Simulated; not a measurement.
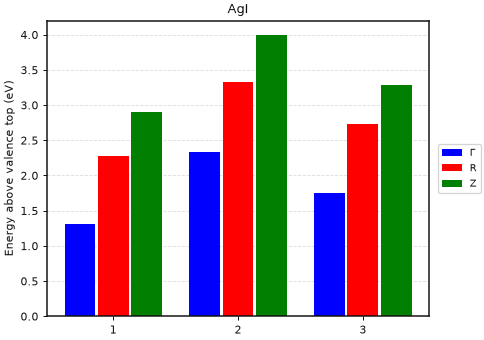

Lowest conduction level at each named k point, counted from the valence-band top at Γ, by several methods on one cell of AgI, space group P4/nmm (No. 129), 4 atoms in the cell, relaxed with r2SCAN+rVV10, then under −2.72 % epitaxial xy strain; a = 4.276 Å, c = 6.690 Å (tetragonal axes). All runs are without spin-orbit coupling and carry no moments. Points keep the names that they have in the unstrained cell. The names follow the standardised cell of this lattice; in reduced coordinates of the cell that was run, R is (0, 0.5, 0.5) and Z is (0, 0, 0.5).

**Which column is which method? They are PBE, HSE06 and r2SCAN.**

1 is PBE; 2 is HSE06; 3 is r2SCAN.

```csv
method,program,Γ (eV),R (eV),Z (eV)
PBE,unnamed code,1.31,2.28,2.90
r2SCAN,unnamed code,1.75,2.73,3.28
HSE06,unnamed code,2.33,3.33,4.00
```

**Does HSE06 shift these levels rigidly from PBE?**

The shifts are +1.02 eV at Γ, +1.05 eV at R and +1.10 eV at Z, and at points that aren't plotted +1.14 eV (X), +0.88 eV (M) and +0.99 eV (A): over the named points that both runs hold, a spread of 0.26 eV on a mean of 1.03 eV, so one shift describes them only roughly.

Settings. PBE: built-in PAW set, 6×6×4 k mesh, 420 eV cutoff, Fermi-Dirac smearing of 0.02 eV. r2SCAN: built-in PAW set, 6×6×4 k mesh, 500 eV cutoff, fixed occupations. HSE06: built-in PAW set, 4×4×4 k mesh, 420 eV cutoff, fixed occupations.

Spin-orbit coupling is left out, which matters for I. The usual form of AgI is wurtzite or zincblende. LDA, GGA and most meta-GGA functionals understate gaps. r2SCAN and HSE06: the PAW data sets were made with another functional. HSE06: the k mesh is thin for exact exchange. The names follow the standardised cell of this lattice; in reduced coordinates of the cell that was run, X is (0, 0.5, 0), M is (0.5, 0.5, 0) and A is (0.5, 0.5, 0.5).

Wall-clock times with 4 atoms in the input: PBE single point, 2.7 s; r2SCAN single point, 6.2 s; HSE06 single point, 76 s. They ran on 4 threads of Arm Neoverse V1. Launch command: `dft run input.yaml --threads 4 --pin off --max-ram 4608MiB --backend cpu --events-out ev --progress --plain --runs-dir out`. Each time covers all that its run computed. The hosts were shared, and the program was a development build.
